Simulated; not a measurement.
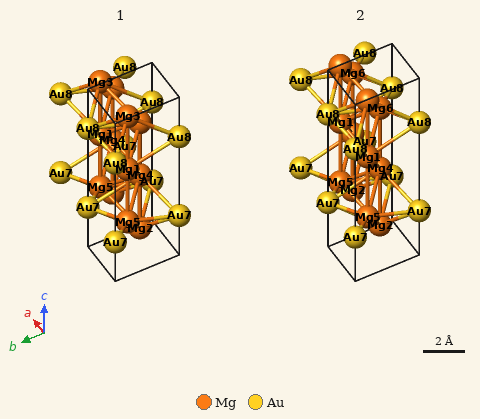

Two geometries of a crystal of Mg3Au (set up in P6_3/mmc), drawn at one scale. One is the start of a relaxation, the other its converged end. A ball-and-stick model of the cell of the calculation, repeated 2 × 1 × 1 with one cell outlined, seen from a free direction.

These are results of an electronic-structure code, DFT PBE, scalar-relativistic, plane waves, PAW, not measurements. (plane-wave cutoff 420 eV; k-point mesh 9 × 9 × 4; occupations gaussian; smearing width 0.1 eV; no spin polarisation; cell and atoms relaxed; force threshold 0.005 eV/Å; at most 80 steps)

> Which one is relaxed?

Structure 2 is the relaxed one. Over 6 accepted moves (8 points after the start) the energy falls by 69.9 meV per atom. Largest force component: 0.23 eV/Å at the start, 0.00036 eV/Å at the end. The pressure goes from 5.11 to 0.00 GPa. At 2 points the geometry stayed and the basis and grid were re-selected for the new cell (energy shift of 0.6 meV per atom at most each time). The largest moves relative to the cell, 0.072 Å, are those of Mg1, Mg2, Mg3 and Mg4. Mg2 goes along +c. Au stays in place. The drawn cell changes as follows: a = b 4.640 → 4.637 Å (−0.1 %), c 8.460 → 9.480 Å (+12.1 %); the volume changes by +11.9 %. Near-neighbour distances that change, for instance: Mg1–Mg5 2.817 → 3.229 Å, Mg1–Mg3 2.826 → 3.022 Å, Mg1–Mg4 3.025 → 3.181 Å, Mg1–Au8 3.029 → 3.074 Å. The space group stays P6_3/mmc (No. 194).

Timing: the PBE cell relaxation behind this (8 atoms in its input) needed 50 s of wall time on 4 threads of Arm Neoverse V1, with a peak memory of 0.68 GiB. The command was `dft run input.yaml --threads 4 --pin off --max-ram 10240MiB --backend cpu --events-out ev --progress --plain --runs-dir out`. The host was shared, so the time is rough. The program was a development build.
